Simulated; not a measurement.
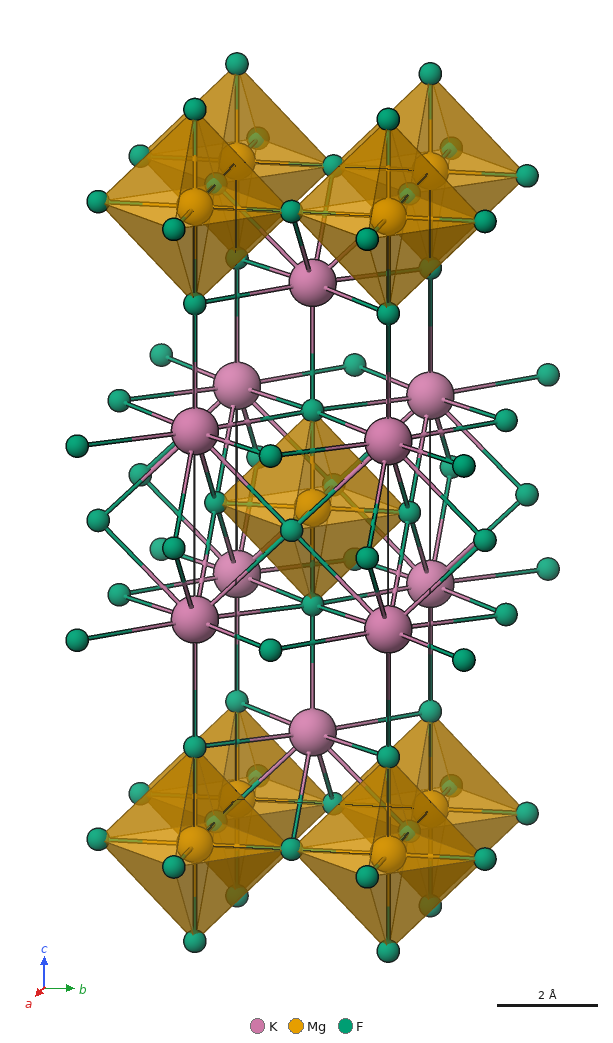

The figure gives a polyhedral picture of the atoms, viewed slightly off an axis. The lines enclose the conventional unit cell; boundary atoms appear with their images. A few atoms beyond the faces are included.

K₂MgF₄, K₂NiF₄ type, space group I4/mmm (No. 139), a = 3.959 Å, b = 3.959 Å, c = 13.124 Å, α = 90.00°, β = 90.00°, γ = 90.00°. The structure was taken from a structure listed in the Materials Project. Earlier steps of the study, as a rule a relaxation of our own, may have changed the cell and positions, so they can lie some per cent off the listed ones. It went into a calculation with the program.

This one geometry was computed with an electronic-structure code (DFT, plane waves, PAW) at four levels of theory: HSE06, PBE0, r2SCAN and PBE. It was relaxed beforehand with r2SCAN.

Which level gives the highest pressure at this volume, and what does that say about its equilibrium volume?

Answer. Highest: PBE (3.2 GPa), which points to the largest equilibrium volume. Lowest, with the smallest volume: r2SCAN (0.0 GPa). Levels within 0.5 GPa of each other can't be told apart.

How does the band gap change with the level of theory?

Answer. PBE: a gap of 6.74 eV, indirect; r2SCAN: a gap of 7.50 eV, indirect; HSE06: a gap of 8.83 eV, indirect; PBE0: a gap of 9.61 eV, indirect.

Collect the results in a table.

Answer.
| level | cutoff (eV) | k-mesh of the run's cell | gap (eV) | pressure (GPa) |
| --- | --- | --- | --- | --- |
| HSE06 | 420 | 6×6×6 | 8.83 | 1.2 |
| PBE0 | 420 | 6×6×6 | 9.61 | 1.1 |
| r2SCAN | 500 | 10×10×10 | 7.50 | 0.0 |
| PBE | 420 | 10×10×10 | 6.74 | 3.2 |

Gaps are taken on the k-mesh, the band path or extra points of each run.

Wall-clock times with 7 atoms in the input: PBE band structure, 3.9 s; r2SCAN single point, 7.6 s; PBE0 single point, 1.9 min; HSE06 single point, 2.4 min. They ran on 4 threads of Intel Xeon Platinum 8559C (Emerald Rapids). Launch command: `dft run input.yaml --threads 4 --pin off --max-ram 5529MiB --backend cpu --events-out ev --progress --plain --runs-dir out`. Each time covers all that its run computed. The hosts were shared with other jobs. The program was a development build.
